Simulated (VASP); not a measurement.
**Electronic-structure run, with input and output: PtS2 (part 1 of 2)**

System: PtS2 (3 atoms in the cell).
Method: Kohn-Sham DFT of a periodic cell, SCAN, VASP PAW PBE potentials, recommended, no spin polarisation (VASP 6.6.1).

The structure derives from an entry of the Crystallography Open Database.

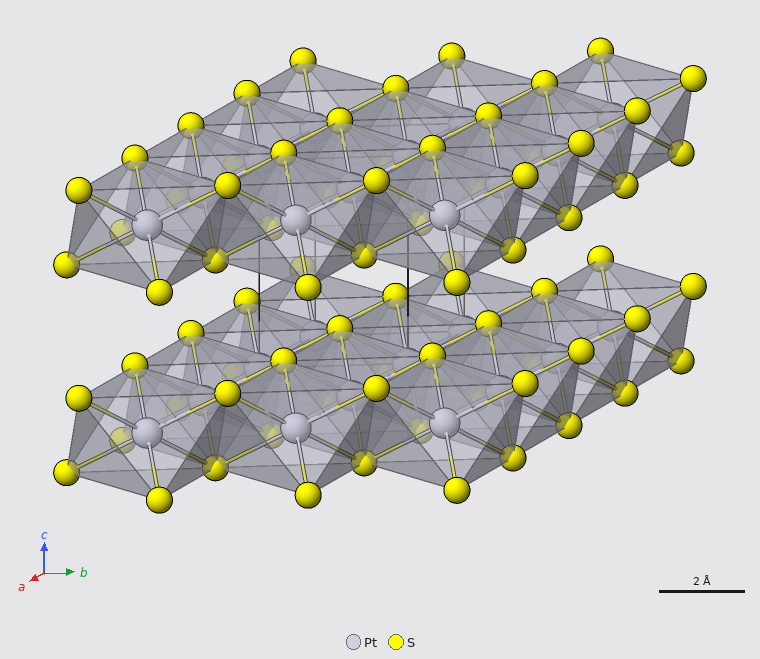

Figure 1. The structure as given in the input (polyhedral view of the cell of the calculation, repeated 3 × 2 × 1, seen slightly off an axis; polyhedra are completed across the faces of the cell).

## INCAR
```
SYSTEM = PtS2
  PREC = Accurate
  ENCUT = 520
  EDIFF = 1E-7
  ISMEAR = -1
  SIGMA = 0.05
  LREAL = .False.
  LASPH = .True.
  NELM = 60
  ALGO = Normal
  ISIF = 2
  LWAVE = .False.
  LCHARG = .False.
  LMAXMIX = 4
  METAGGA = SCAN
  LMIXTAU = .True.
  NBANDS = 18
```

## KPOINTS
```
Automatic mesh
0
Gamma
  9 9 5
  0 0 0
```

## KPOINTS_OPT
```
path GMKGALHA,LM,KH
15
line-mode
reciprocal
 0.0000000000  0.0000000000  0.0000000000  G
 0.5000000000  0.0000000000  0.0000000000  M

 0.5000000000  0.0000000000  0.0000000000  M
 0.3333333333  0.3333333333  0.0000000000  K

 0.3333333333  0.3333333333  0.0000000000  K
 0.0000000000  0.0000000000  0.0000000000  G

 0.0000000000  0.0000000000  0.0000000000  G
 0.0000000000  0.0000000000  0.5000000000  A

 0.0000000000  0.0000000000  0.5000000000  A
 0.5000000000  0.0000000000  0.5000000000  L

 0.5000000000  0.0000000000  0.5000000000  L
 0.3333333333  0.3333333333  0.5000000000  H

 0.3333333333  0.3333333333  0.5000000000  H
 0.0000000000  0.0000000000  0.5000000000  A

 0.5000000000  0.0000000000  0.5000000000  L
 0.5000000000  0.0000000000  0.0000000000  M

 0.3333333333  0.3333333333  0.0000000000  K
 0.3333333333  0.3333333333  0.5000000000  H
```

## POSCAR
```
PtS2
1.0
    3.5432000000      0.0000000000      0.0000000000
   -1.7716000000      3.0685012107      0.0000000000
    0.0000000000      0.0000000000      5.0388000000
Pt S
1 2
Direct
    0.0000000000      0.0000000000      0.0000000000
    0.6666666667      0.3333333333      0.7730000000
    0.3333333333      0.6666666667      0.2270000000
```

Command:
```bash
cat potpaw_PBE.64/Pt/POTCAR potpaw_PBE.64/S/POTCAR > POTCAR
mpirun -np 1 vasp_std > vasp.out
```

## OSZICAR
```
N       E                     dE             d eps       ncg     rms          rms(c)
DAV:   1     0.368863498463E+02    0.36886E+02   -0.10687E+04  1816   0.112E+03
DAV:   2    -0.920953147264E+02   -0.12898E+03   -0.12473E+03  2184   0.228E+02
DAV:   3    -0.978161709334E+02   -0.57209E+01   -0.56790E+01  2308   0.483E+01
DAV:   4    -0.978713580032E+02   -0.55187E-01   -0.55159E-01  2392   0.521E+00
DAV:   5    -0.978721073471E+02   -0.74934E-03   -0.74928E-03  2308   0.595E-01    0.193E+01
DAV:   6    -0.915947800318E+02    0.62773E+01   -0.49289E+00  1984   0.210E+01    0.135E+01
DAV:   7    -0.908431420184E+02    0.75164E+00   -0.96881E-01  1852   0.933E+00    0.699E+00
DAV:   8    -0.909548674481E+02   -0.11173E+00   -0.53654E-01  1862   0.750E+00    0.116E+00
DAV:   9    -0.909649579107E+02   -0.10090E-01   -0.34694E-01  1830   0.645E+00    0.463E-01
DAV:  10    -0.910140340824E+02   -0.49076E-01   -0.47725E-02  1954   0.241E+00    0.294E-01
DAV:  11    -0.910120531952E+02    0.19809E-02   -0.17153E-02  1908   0.134E+00    0.152E-01
DAV:  12    -0.910186130792E+02   -0.65599E-02   -0.89806E-03  1860   0.922E-01    0.130E-01
DAV:  13    -0.910182617469E+02    0.35133E-03   -0.31976E-03  1928   0.641E-01    0.883E-02
DAV:  14    -0.910180455438E+02    0.21620E-03   -0.57201E-04  1964   0.244E-01    0.350E-02
DAV:  15    -0.910181191549E+02   -0.73611E-04   -0.34691E-04  1870   0.214E-01    0.810E-03
DAV:  16    -0.910180968523E+02    0.22303E-04   -0.25051E-05  2124   0.535E-02    0.120E-02
DAV:  17    -0.910180955721E+02    0.12801E-05   -0.13537E-06  2356   0.113E-02    0.810E-03
DAV:  18    -0.910181120631E+02   -0.16491E-04   -0.51412E-06  1868   0.237E-02    0.353E-03
DAV:  19    -0.910181055109E+02    0.65522E-05   -0.85745E-07  1918   0.104E-02    0.158E-03
DAV:  20    -0.910181088540E+02   -0.33431E-05   -0.27964E-07  1896   0.545E-03    0.176E-03
DAV:  21    -0.910181062298E+02    0.26243E-05   -0.35777E-07  1840   0.725E-03    0.461E-04
DAV:  22    -0.910181065759E+02   -0.34614E-06   -0.94704E-08   984   0.319E-03    0.254E-04
DAV:  23    -0.910181069517E+02   -0.37576E-06   -0.37526E-09   960   0.573E-04    0.229E-04
DAV:  24    -0.910181068934E+02    0.58323E-07   -0.47387E-10   956   0.216E-04
   1 F= -.91018107E+02 E0= -.91018107E+02  d E =-.354111E-06
       N       E                     dE             ncg
DAV:   1     0.730573169457E+04   -0.16277E+05     1816
DAV:   2     0.738270129298E+03   -0.65675E+04     2260
DAV:   3     0.483527041978E+03   -0.25474E+03     2132
DAV:   4     0.480834665504E+03   -0.26924E+01     2344
DAV:   5     0.480790902446E+03   -0.43763E-01     2260
DAV:   6     0.480789762674E+03   -0.11398E-02     2380
DAV:   7     0.480789726073E+03   -0.36601E-04     2230
DAV:   8     0.480789724607E+03   -0.14668E-05     2412
DAV:   9     0.480789724550E+03   -0.57021E-07     1560
       N       E                     dE             ncg
DAV:   1     0.748064566825E+04   -0.22555E+05     1824
DAV:   2     0.729630757856E+03   -0.67510E+04     2224
DAV:   3     0.460032521745E+03   -0.26960E+03     2260
DAV:   4     0.457218876865E+03   -0.28136E+01     2274
DAV:   5     0.457173502267E+03   -0.45375E-01     2282
DAV:   6     0.457172336849E+03   -0.11654E-02     2306
DAV:   7     0.457172299334E+03   -0.37515E-04     2276
DAV:   8     0.457172297887E+03   -0.14470E-05     2346
DAV:   9     0.457172297832E+03   -0.54316E-07     1564
       N       E                     dE             ncg
DAV:   1     0.162773077059E+05   -0.20746E+05     1276
DAV:   2     0.118233286961E+05   -0.44540E+04     1542
DAV:   3     0.116602538251E+05   -0.16307E+03     1582
DAV:   4     0.116585801247E+05   -0.16737E+01     1674
DAV:   5     0.116585539019E+05   -0.26223E-01     1598
DAV:   6     0.116585532568E+05   -0.64504E-03     1654
DAV:   7     0.116585532372E+05   -0.19596E-04     1610
DAV:   8     0.116585532366E+05   -0.67782E-06     1682
DAV:   9     0.116585532365E+05   -0.24693E-07     1178
```

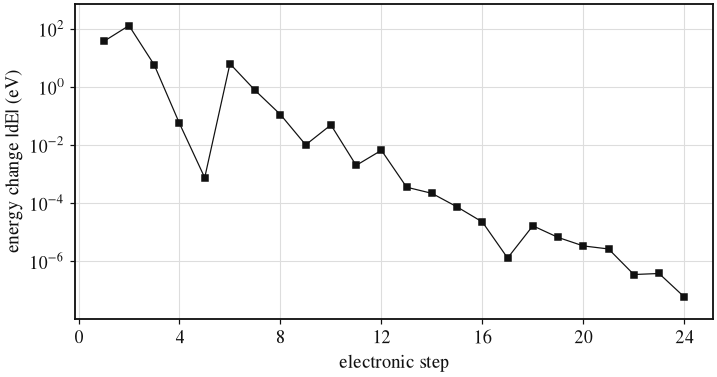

Figure 2. Convergence of the self-consistent field: energy change |dE| against the electronic step. It takes 24 electronic steps. The density is held fixed in the first few steps, and dE rises again when its update begins.

## Parts of OUTCAR
```
SYSTEM = PtS2
   PREC = Accurate
   ENCUT = 520
   EDIFF = 1E-7
   ISMEAR = -1
   LREAL = .False.
   LASPH = .True.
   NELM = 60
   ISIF = 2
   METAGGA = SCAN

 ion  position               nearest neighbor table
   1  0.000  0.000  0.000-   2 2.34   3 2.34   2 2.34   3 2.34   2 2.34   3 2.34
   2  0.667  0.333  0.773-   1 2.34   1 2.34   1 2.34
   3  0.333  0.667  0.227-   1 2.34   1 2.34   1 2.34

  LATTYP: Found a hexagonal cell.
 ALAT       =     3.5432000000
 C/A-ratio  =     1.4221043125

  Lattice vectors:

 A1 = (   3.5432000000,   0.0000000000,   0.0000000000)
 A2 = (  -1.7716000000,   3.0685012107,   0.0000000000)
 A3 = (   0.0000000000,   0.0000000000,   5.0388000000)

Analysis of symmetry for initial positions (statically):
=====================================================================
 Subroutine PRICEL returns:
 Original cell was already a primitive cell.

 Routine SETGRP: Setting up the symmetry group for a
 hexagonal supercell.

 Subroutine GETGRP returns: Found 12 space group operations
 (whereof 12 operations were pure point group operations)
 out of a pool of 24 trial point group operations.

The static configuration has the point symmetry D_3d.

Analysis of symmetry for dynamics (positions and initial velocities):
=====================================================================
 Subroutine PRICEL returns:
 Original cell was already a primitive cell.

 Routine SETGRP: Setting up the symmetry group for a
 hexagonal supercell.

 Subroutine GETGRP returns: Found 12 space group operations
 (whereof 12 operations were pure point group operations)
 out of a pool of 24 trial point group operations.

The dynamic configuration has the point symmetry D_3d.

 Subroutine INISYM returns: Found 12 space group operations
 (whereof 12 operations are pure point group operations),
 and found     1 'primitive' translations

----------------------------------------------------------------------------------------

                                     Primitive cell

  volume of cell :      54.7834

  direct lattice vectors                    reciprocal lattice vectors
     3.543200000  0.000000000  0.000000000     0.282230752  0.162946001  0.000000000
    -1.771600000  3.068501211  0.000000000     0.000000000  0.325892001  0.000000000
     0.000000000  0.000000000  5.038800000     0.000000000  0.000000000  0.198459951

  length of vectors
     3.543200000  3.543200000  5.038800000     0.325892001  0.325892001  0.198459951

  position of ions in fractional coordinates (direct lattice)
     0.000000000  0.000000000  0.000000000
     0.666666667  0.333333333  0.773000000
     0.333333333  0.666666667  0.227000000

  ion indices of the primitive-cell ions
   primitive index   ion index
                 1           1
                 2           2
                 3           3

----------------------------------------------------------------------------------------

 KPOINTS: Automatic mesh

Automatic generation of k-mesh.
 Grid dimensions read from file:
 generate k-points for:    9    9    5

 Generating k-lattice:

  Cartesian coordinates                     Fractional coordinates (reciprocal lattice)
     0.031358972  0.018105111  0.000000000     0.111111111  0.000000000  0.000000000
     0.000000000  0.036210222  0.000000000     0.000000000  0.111111111  0.000000000
     0.000000000  0.000000000  0.039691990     0.000000000  0.000000000  0.200000000

  Length of vectors
     0.036210222  0.036210222  0.039691990

  Shift w.r.t. Gamma in fractional coordinates (k-lattice)
     0.000000000  0.000000000  0.000000000

 Subroutine IBZKPT returns following result:
 ===========================================

 Found     50 irreducible k-points:

 Following reciprocal coordinates:
            Coordinates               Weight
  0.000000  0.000000  0.000000      1.000000
  0.111111 -0.000000  0.000000      6.000000
  0.222222  0.000000  0.000000      6.000000
  0.333333  0.000000  0.000000      6.000000
  0.444444  0.000000  0.000000      6.000000
  0.111111  0.111111  0.000000      6.000000
  0.222222  0.111111  0.000000     12.000000
  0.333333  0.111111  0.000000     12.000000
  0.444444  0.111111  0.000000      6.000000
  0.222222  0.222222  0.000000      6.000000
  0.333333  0.222222  0.000000     12.000000
  0.333333  0.333333  0.000000      2.000000
  0.000000  0.000000  0.200000      2.000000
  0.111111 -0.000000  0.200000      6.000000
  0.000000  0.111111  0.200000      6.000000
  0.222222  0.000000  0.200000      6.000000
  0.000000  0.222222  0.200000      6.000000
  0.333333  0.000000  0.200000      6.000000
  0.000000  0.333333  0.200000      6.000000
  0.444444  0.000000  0.200000      6.000000
  0.000000  0.444444  0.200000      6.000000
  0.111111  0.111111  0.200000     12.000000
  0.222222  0.111111  0.200000     12.000000
 -0.111111  0.333333  0.200000     12.000000
 [... further k-points ...]
```
